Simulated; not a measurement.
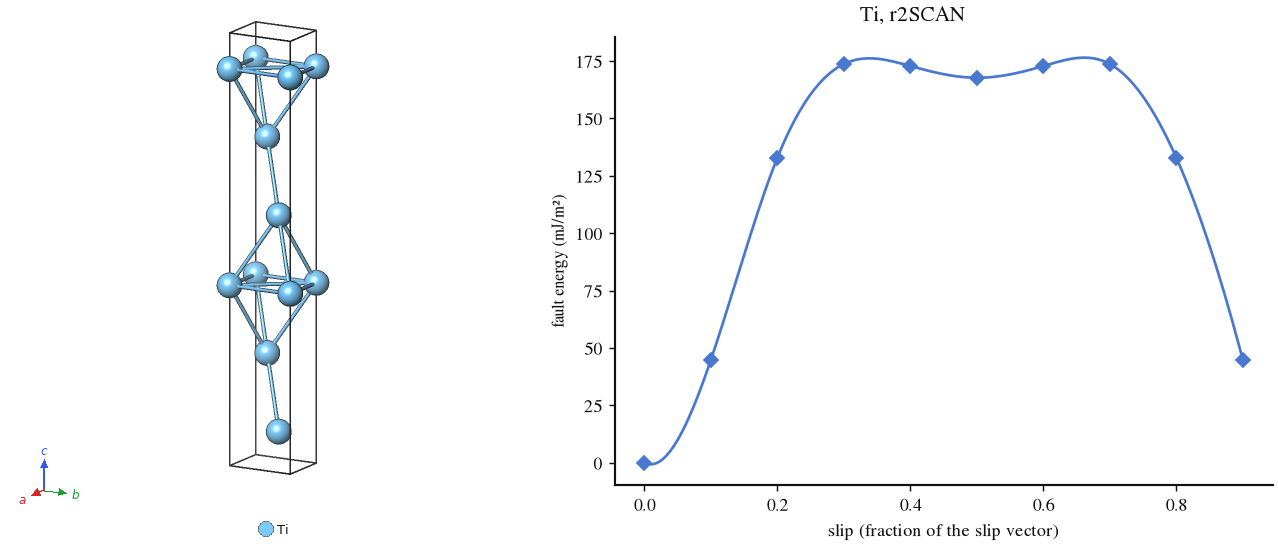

The figure shows the fault energy against slip for Ti, space group Fm-3m (No. 225). The cell is drawn beside the plot.

Structure:
```xyz
6
Lattice="2.0300 -2.0300 0.0000 2.0300 0.0000 -2.0300 8.1200 8.1200 8.1200" Properties=species:S:1:pos:R:3 pbc="T T T"
Ti    3.3832   -0.6768   -0.6768
Ti    7.4432    7.4432    7.4432
Ti    3.3832    1.3532    1.3532
Ti    7.4432    3.3832    3.3832
Ti    3.3832    3.3832    3.3832
Ti    7.4432    5.4132    5.4132
```

How it was computed, with an electronic-structure code: rigid slide of a crystal across a plane by tilting cell vector c, one fault a cell, unrelaxed, by plane-wave density functional theory with PAW datasets, free energies less that of the undisturbed cell; scalar-relativistic. Level: r2SCAN, no spin polarisation.

wave cutoff 500 eV; k mesh 19×19×4; occupations Gaussian; smearing width 0.15 eV; k shift (0, 0, 0) (mesh steps); start as given; height of the cut 0 (fraction of cell vector c); slip vector (1, 0) (multiples of cell vectors a and b).

The points at slip 0.6, 0.7, 0.8 and 0.9 follow from computed ones by symmetry.

From this curve and the settings, what does the calculation give for the shear traction at the same points?

The shear traction goes from 0.00 GPa at slip 0.0 to −2.87 GPa at 0.9, not monotonically, with a high of 2.87 GPa at 0.1.

| slip (fraction of the slip vector) | shear traction (GPa) |
| --- | --- |
| 0.0 | 0.00 |
| 0.1 | 2.87 |
| 0.2 | 2.56 |
| 0.3 | 0.42 |
| 0.4 | −0.26 |
| 0.5 | 0.00 |
| 0.6 | 0.26 |
| 0.7 | −0.42 |
| 0.8 | −2.56 |
| 0.9 | −2.87 |

Caveats: reference crystal is not relaxed.

Time and hardware: 6 of the runs behind this (r2SCAN single point; inputs of 6 atoms) took 44 s to 3.6 min of wall time each (median 3.2 min), on 2 threads of virtual AMD Turin (Zen 5). Launch command: `dft run input.yaml --threads 2 --pin off --max-ram 5120MiB --backend cpu --events-out ev --progress --plain --runs-dir out`. The hosts were shared, and the program was a development build.
